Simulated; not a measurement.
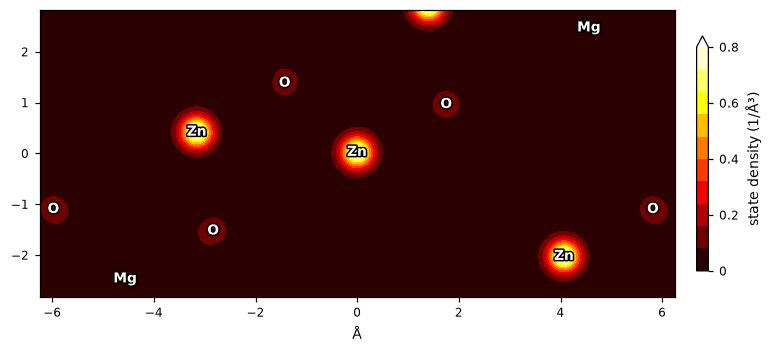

*MgZn$_{3}$O$_{4}$. Density of the Kohn–Sham states from −5.9 to 0.0 eV about the valence-band maximum (the whole upper valence band), scaled to one electron a cell: a map on the (010) plane of the conventional cell.*

Space group Cm. The cell comes from a database of computed structures, not from a measurement.

All numbers below come from DFT r2SCAN, scalar-relativistic, plane waves, PAW.

Core electrons are frozen (PAW), so the fields are smoothed inside the atomic spheres.

```xyz
16
Lattice="-11.7957 0.0000 0.0000 0.0000 3.2544 0.0000 2.6712 0.0000 -4.9396" Properties=species:S:1:pos:R:3 pbc="T T T"
Mg   -8.6174    0.0000   -0.3954
Mg   -2.7195    1.6272   -0.3954
Zn   -7.2786    1.6272   -2.8861
Zn   -1.3808    0.0000   -2.8861
Zn   -5.4529    0.0000   -0.8388
Zn    0.4450    1.6272   -0.8388
Zn   -4.1238    1.6272   -3.2841
Zn    1.7741    0.0000   -3.2841
O   -10.3477    0.0000   -1.3393
O    -4.4498    1.6272   -1.3393
O    -9.0359    1.6272   -3.8276
O    -3.1381    0.0000   -3.8276
O    -5.8571    1.6272   -4.2479
O     0.0408    0.0000   -4.2479
O    -7.2047    0.0000   -1.7638
O    -1.3068    1.6272   -1.7638
```

What is the character of these states?

Answer. Projected on a minimal set of atomic orbitals (Löwdin), they are Zn 3d (55 %) and O 2p (40 %). In space (atomic cells sized by Bader volumes) the density divides as Zn about 60 %, O about 40 % and Mg little. The group holds 54 electrons when full, in the cell of the calculation (8 atoms). Little of the density lies between the atoms' surroundings.

Cost of the run: 78 s on 2 threads of AMD EPYC (Zen 3), with other jobs on the host, peak memory 0.8 GiB.
